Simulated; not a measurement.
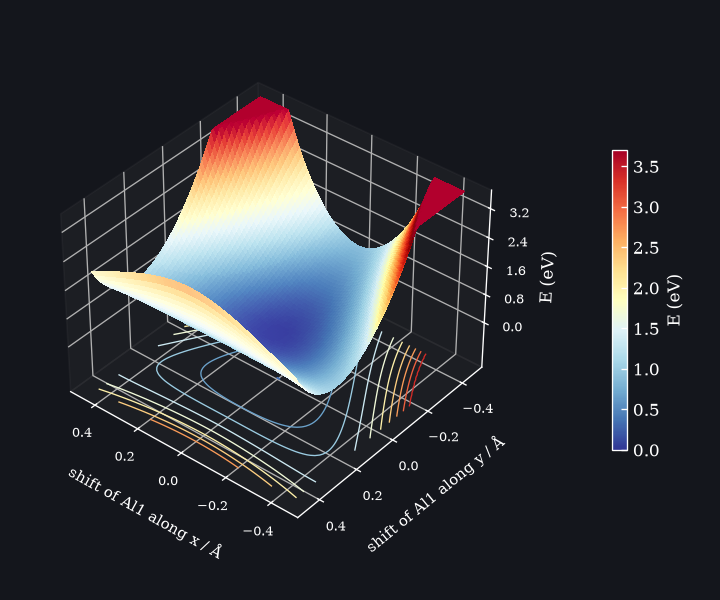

Energy landscape of Al₂O₃ (P-6m2, No. 187; 5 atoms in the cell). Atom Al1 is moved over a plane while all other atoms and the cell stay fixed (its periodic images move with it) (x along [1 0 0], y along [1 2 0], z along [0 0 1] of the conventional cell). First axis: shift of Al1 along x. Second axis: shift of Al1 along y. Grid: 5 × 5 points; 15 points were computed and 10 follow by symmetry. Energies are in eV per cell, from the lowest grid point. The reference cell is the one listed in the database, not relaxed at this level. Method: DFT PBE+D3(BJ), scalar-relativistic, plane waves, PAW. Settings: cutoff 420 eV, k-mesh 12×12×4 in the order of the run's cell vectors, gaussian smearing 0.05 eV, no spin polarisation.

The picture shows a relief with its contours projected below, the highest walls cut off. Between grid points the surface is interpolated. 

### What does the map say about the system?

The lowest grid point is at shift of Al1 along x = 0.000 Å, shift of Al1 along y = 0.000 Å. It is the only kind of minimum in the scanned range. The highest grid point, shift of Al1 along x = −0.450 Å, shift of Al1 along y = −0.450 Å, lies 7.30 eV above the lowest. Near the minimum the well is nearly round, with a curvature of about 14 eV/Å².
